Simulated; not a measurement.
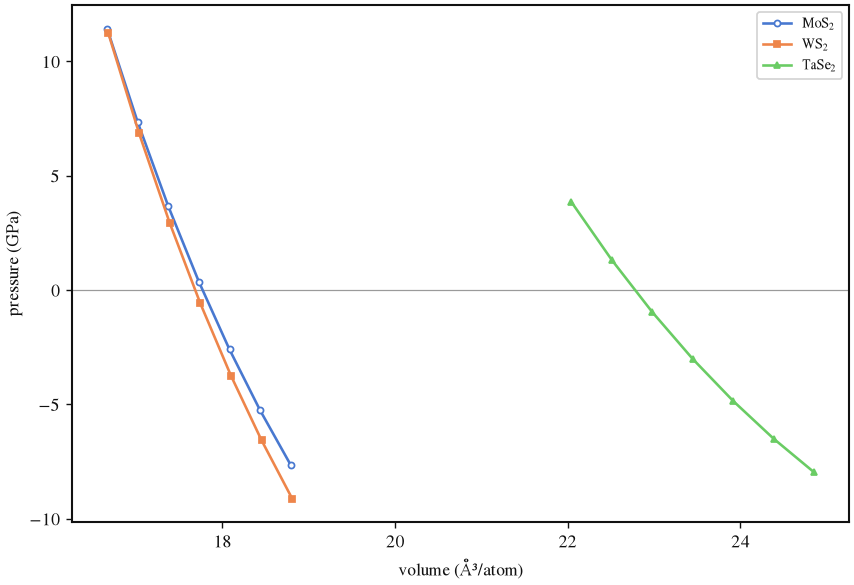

The picture above shows the pressure against volume, with one curve for each compound, for MoS₂, TaSe₂ and WS₂ (all in space group R3m (No. 160)).

Method: all-electron LAPW DFT, no spin polarisation; energies at scaled volumes of the given cell, shape and fractions fixed, counted from the fit's minimum, third-order Birch-Murnaghan fit. Level: PBEsol.

- occupations: Fermi–Dirac
- smearing width: 0.05 eV
- potentials: all electron LAPW, scalar relativistic

Settings that differ: MoS2: k mesh 10×10×10; WS2: k mesh 10×10×10; TaSe2: k mesh 9×9×9.

**Order the curves by fitted equilibrium volume, smallest first.**

WS₂ 17.682, MoS₂ 17.769, TaSe₂ 22.775 Å³/atom.

**Order the curves by fitted bulk modulus, smallest first.**

TaSe₂ 110.0, MoS₂ 154.7, WS₂ 169.0 GPa.

Keep in mind: shape and atomic fractions are frozen while scaling, which makes layered, chain and framework solids too stiff.

Time and hardware: 3 timed runs behind this (PBEsol equation of state; inputs of 3 atoms) took 5.4 to 8.8 min of wall time each, on 2 threads of Arm Neoverse V1 or Arm Neoverse V2. The hosts were shared, and the program was a development build.
